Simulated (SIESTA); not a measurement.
# A series of single points on CaH2O2

System: CaH2O2 (P-3m1, 5 atoms in the cell).
Method: Kohn-Sham DFT of a periodic cell, LDA, PseudoDojo 0.4 standard, converted to PSML, no spin polarisation (SIESTA 5.4.2).

The 7 runs differ only in the geometry, by an even scaling of the cell at fixed fractional positions. The structure derives from an entry of the Crystallography Open Database.

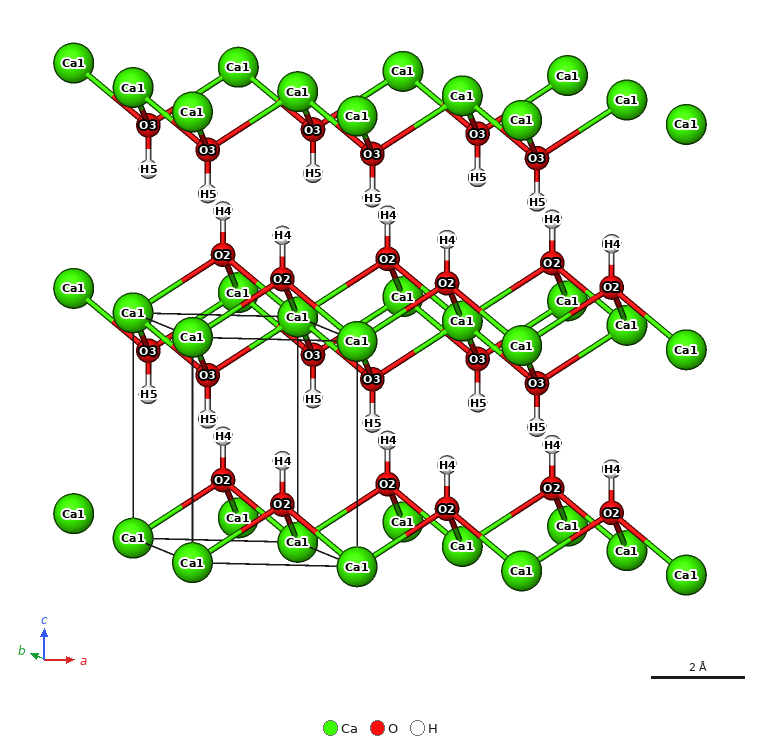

Figure 1. The structure of run 4 (ball-and-stick view of the cell of the calculation, repeated 3 × 2 × 2, seen slightly off an axis; atoms are numbered from 1 in the order of the input). An atom can appear more than once, as a periodic image.

## Input of run 4
```
SystemName                      Portlandite
SystemLabel                     CaH2O2
NumberOfSpecies                 3
NumberOfAtoms                   5
%block ChemicalSpeciesLabel
  1  20 Ca
  2   8 O
  3   1 H
%endblock ChemicalSpeciesLabel

LatticeConstant                 1.0 Ang
%block LatticeVectors
     3.5890000000     0.0000000000     0.0000000000
    -1.7945000000     3.1081651742     0.0000000000
     0.0000000000     0.0000000000     4.9110000000
%endblock LatticeVectors
AtomicCoordinatesFormat         Fractional
%block AtomicCoordinatesAndAtomicSpecies
     0.0000000000     0.0000000000     0.0000000000  1  Ca
     0.6666666667     0.3333333333     0.2341000000  2  O
     0.3333333333     0.6666666667     0.7659000000  2  O
     0.6666666667     0.3333333333     0.4285000000  3  H
     0.3333333333     0.6666666667     0.5715000000  3  H
%endblock AtomicCoordinatesAndAtomicSpecies

%block kgrid.MonkhorstPack
    7   0   0  0.0
    0   7   0  0.0
    0   0   4  0.0
%endblock kgrid.MonkhorstPack
XC.Functional                   LDA
XC.Authors                      PW92
PAO.BasisSize                   DZP
PAO.EnergyShift                 0.003 Ry
Mesh.Cutoff                     800 Ry
OccupationFunction              FD
ElectronicTemperature           0.05 eV
MaxSCFIterations                120
SCF.MustConverge                false
SCF.Mixer.Method                Pulay
SCF.Mixer.Weight                0.25
SCF.Mixer.History               8
SCF.DM.Tolerance                5.0e-05
SCF.H.Tolerance                 1.0e-03 eV
WriteForces                     true
Charge.Mulliken                 end
%block PAO.Basis
  Ca 5
  n=3 0 2
    3.561 0.000
  n=4 0 2
    9.500 0.000
  n=3 1 2
    4.098 0.000
  n=4 1 1
    9.500
  n=3 2 1
    7.000
%endblock PAO.Basis
```

Command:
```bash
siesta CaH2O2.fdf > CaH2O2.out 2>&1
```

Run 3 differs from it as follows:
```diff
-     3.5890000000     0.0000000000     0.0000000000
-    -1.7945000000     3.1081651742     0.0000000000
-     0.0000000000     0.0000000000     4.9110000000
+     3.5649120259     0.0000000000     0.0000000000
+    -1.7824560129     3.0873043767     0.0000000000
+     0.0000000000     0.0000000000     4.8780392753
```

## Results, with one run withheld

| run | volume per atom (Å³) | free energy per atom, from the lowest run given (meV) | pressure (GPa) | gap on the mesh (eV) |
| --- | --- | --- | --- | --- |
| 1 | 10.299 | 5.53 | 4.61 | 4.20 |
| 2 | 10.518 | 0.80 | 2.32 | 4.12 |
| 3 | 10.738 | ? | ? | ? |
| 4 | 10.957 | 0.00 | −1.62 | 3.97 |
| 5 | 11.176 | 3.39 | −3.31 | 3.89 |
| 6 | 11.395 | 8.98 | −4.85 | 3.82 |
| 7 | 11.614 | 16.59 | −6.24 | 3.75 |

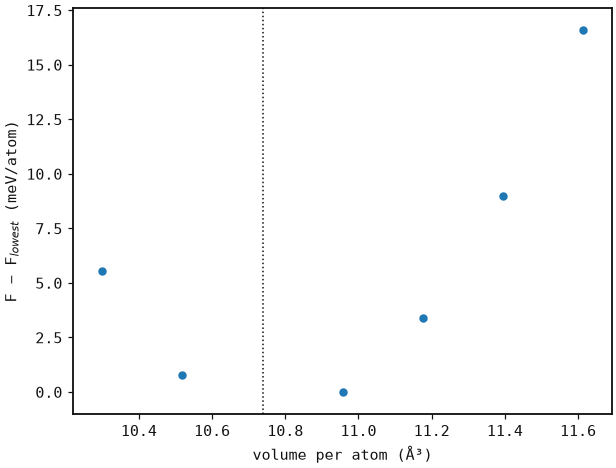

Figure 2. Free energy per atom of the runs given; the dotted line marks run 3.

Estimate the energy of run 3 from the others.

A cubic polynomial in V^(−2/3) (the Birch–Murnaghan form), fitted to the 6 runs given, misses them by at most 0.01 meV per atom. With x = V^(−2/3) − 0.20247 Å⁻², it reads F = 0.20316 − 900.19 x + 1.7205e+05 x² − 59234 x³ (meV per atom). At run 3 it gives −0.95 meV per atom, and the run itself gives −0.95. The slope of the fit gives a pressure −dF/dV of 0.26 GPa there, and the run prints 0.27 GPa. The fit has its minimum at 10.767 Å³ per atom, where V d²F/dV² gives 95.5 GPa. Cell shape and fractional positions are held, so this is the stiffness under even scaling; the relaxed bulk modulus wasn't computed and can be far lower in a crystal of layers, chains or molecules like this one. The gap on the mesh goes, without turning, from 4.20 eV in run 1 to 3.75 eV in run 7; run 3 has 4.04 eV. These are gaps of this functional on this mesh, which can miss the band edges; they aren't the measured gap.

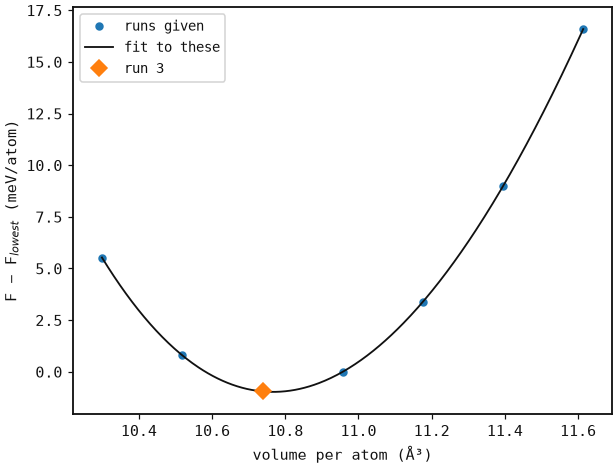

Figure 3. The fit and the withheld run.

## Some lines of the output (run 3)
```
[...]
outcell: Cell volume (Ang**3)        :     53.6875
stepf: Fermi-Dirac step function
siesta: Etot    =     -1981.712214
siesta: FreeEng =     -1981.712214
        iscf     Eharris(eV)        E_KS(eV)     FreeEng(eV)     dDmax    Ef(eV) dHmax(eV)
siesta: E_KS(eV) =            -1986.4559
siesta: E_KS - E_eggbox =     -1986.4559
siesta: Etot    =     -1986.455936
siesta: FreeEng =     -1986.455936
siesta:         Fermi =      -6.074503
siesta: Cell volume =         53.687547 Ang**3
    Orbital volume contribution        =           3.351376 eV
```

Notes: Points of doubt noted for this run: mulliken charges of long orbitals. With a small basis of atomic orbitals these values can differ much from converged plane-wave results.

Time and hardware: 7 timed runs behind this (LDA single point; inputs of 5 atoms) took 2.4 to 2.9 min of wall time each (median 2.8 min), on one thread of Intel Xeon at 2.5 GHz (Skylake/Cascade Lake). Launch command of the longest: `siesta < CaH2O2.fdf > CaH2O2.out 2>&1`. The hosts were shared with other jobs, which can slow a run.
